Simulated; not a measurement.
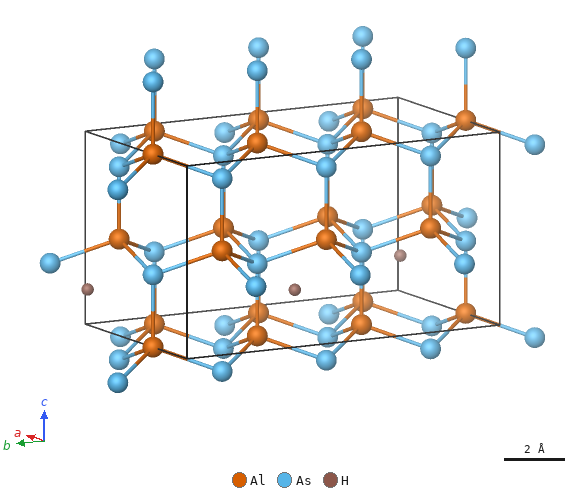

Starting structure of a defect cell of composition Al$_{6}$As$_{6}$H (cell charge +1). The picture is a ball-and-stick view of the conventional cell (2 times the calculation's cell), seen from a free direction. Lengths and directions refer to the drawn axes.

Case: H interstitial, charge +1, atoms relaxed.

Method: DFT PBE, scalar-relativistic, plane waves, PAW.

Input
```yaml
crystal:
  lattice:
    - [0.0, 0.0, 6.6411715153]
    - [6.0624807897, -3.5001749159, 0.0]
    - [0.0, 7.0003498318, 0.0]
  atoms:
    - { symbol: Al, position: [0.0006951204, 0.0, 0.3333333333] }
    - { symbol: Al, position: [0.0006951204, 0.6666666667, 0.6666666667] }
    - { symbol: Al, position: [0.0006951204, 0.3333333333, 1.0] }
    - { symbol: Al, position: [0.5006951204, 0.3333333333, 0.3333333333] }
    - { symbol: Al, position: [0.5006951204, 0.0, 0.6666666667] }
    - { symbol: Al, position: [0.5006951204, 0.6666666667, 1.0] }
    - { symbol: As, position: [0.3753048796, 0.0, 0.3333333333] }
    - { symbol: As, position: [0.3753048796, 0.6666666667, 0.6666666667] }
    - { symbol: As, position: [0.3753048796, 0.3333333333, 1.0] }
    - { symbol: As, position: [0.8753048796, 0.3333333333, 0.3333333333] }
    - { symbol: As, position: [0.8753048796, 0.0, 0.6666666667] }
    - { symbol: As, position: [0.8753048796, 0.6666666667, 1.0] }
    - { symbol: H, position: [0.1836692818, 0.0010987447, -0.0208787682] }
total_charge: 1
basis:
  ecutwfc: 420
  xc_grid: 2
kpoints:
  mp_grid: { grid: [2, 3, 3], shift: [0.5, 0.0, 0.0] }
hamiltonian:
  xc: pbe
scf:
  occupations: { method: gaussian, width: 0.02 }
output:
  forces: true
  stress: false
  eigenvalues: true
  write_density: true
  write_potential: true
  elf: true
  volumetric_format: npy
relax:
  adjacent_minimum: "off"
  f_tol: 0.02
  max_steps: 60
```

Command:
```bash
dft run input.yaml --threads 4 --pin off --max-ram 10240MiB --backend cpu --events-out ev --progress --plain --runs-dir out
```

Question: What does the optimiser find from here?

Answer: The largest move is that of H13, 2.13 Å along [−3 −1 3]. Largest moves by element: H 2.13 Å, Al 0.48 Å, As 0.43 Å. The lattice vectors keep their values. Some distances before and after: Al5–H13 3.033 → 1.841 Å, As9–H13 2.590 → 1.556 Å, Al5–As9 2.478 → 3.328 Å, Al5–As11 2.488 → 2.421 Å. New near contacts form: Al5–H13 (3.03 → 1.84 Å), As9–H13 (2.59 → 1.56 Å). Near contacts open: Al5–As9 (2.48 → 3.33 Å). Among the angles between lasting bonds that change: As8–Al4–As9 109.3° → 98.1°, Al4–As8–Al5 109.3° → 98.9°, As7–Al5–As11 109.6° → 119.6°. The energy falls by 1.625 eV per cell of the calculation in 14 accepted moves (15 points after the start). The largest force component goes from 0.33 to 0.018 eV/Å. The line search rejected the trial step at point 12 of the run, counted from 0. Cost: 100 s on 4 threads of Intel(R) Xeon(R) Processor @ 2.70GHz (shared host), peak memory 0.78 GiB.

The end point in the same view:

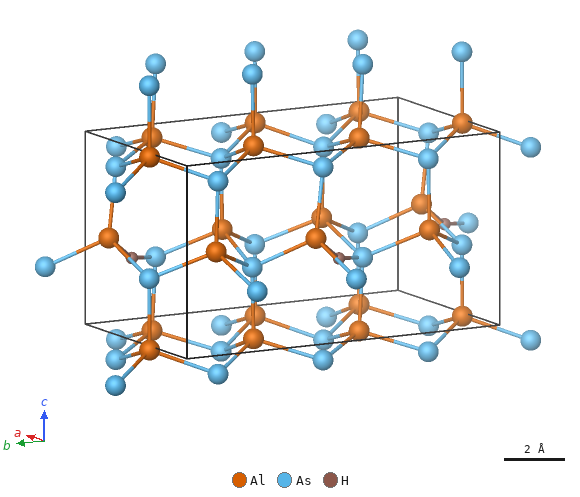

Limits of the set-up: the periodic images lie only 6.6 Å apart, so the values are limited by the cell's size; the cell is charged, on a uniform background, and energies carry no finite-size correction.
